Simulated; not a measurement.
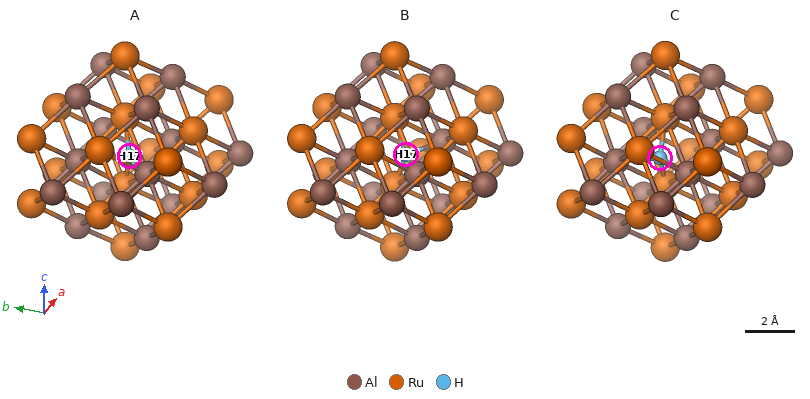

3 geometries from a converged minimum-energy path of a defect cell of composition Al8HRu8 (17 atoms in the cell), shuffled. Style: ball-and-stick. Shown: the atoms within 4.6 Å of the middle of the path, from a free direction. The moving atom is ringed, with any periodic copies. Bonds to atoms that aren't drawn are left out.

These are results of DFT PBEsol, scalar-relativistic, plane waves, PAW, not measurements. Settings: plane-wave cutoff 420 eV; k-point mesh 4 × 4 × 4; Gaussian smearing 0.1 eV; 5 movable images; climbing image.

Which frame is the top of the path?

Answer. A. In order along the path, whose images run from 0 to 6: C (image 0, 0.000 eV), A (image 3, +0.055 eV), B (image 5, +0.015 eV). The H atom travels furthest, 0.85 Å from end to end, along [1 −1 0], on a straight line. At the highest image its nearest neighbour (Ru) is 1.64 Å away, against 1.66 Å at the start, and the surrounding atoms stand up to 0.04 Å off the mean of their end positions.

Limits of the set-up: the periodic images lie only 6.0 Å apart, so the values are limited by the cell's size.

The run took 3 min on 4 threads of Intel(R) Xeon(R) 6975P-C (Granite Rapids), with other jobs on the host, peak memory 2.7 GiB.
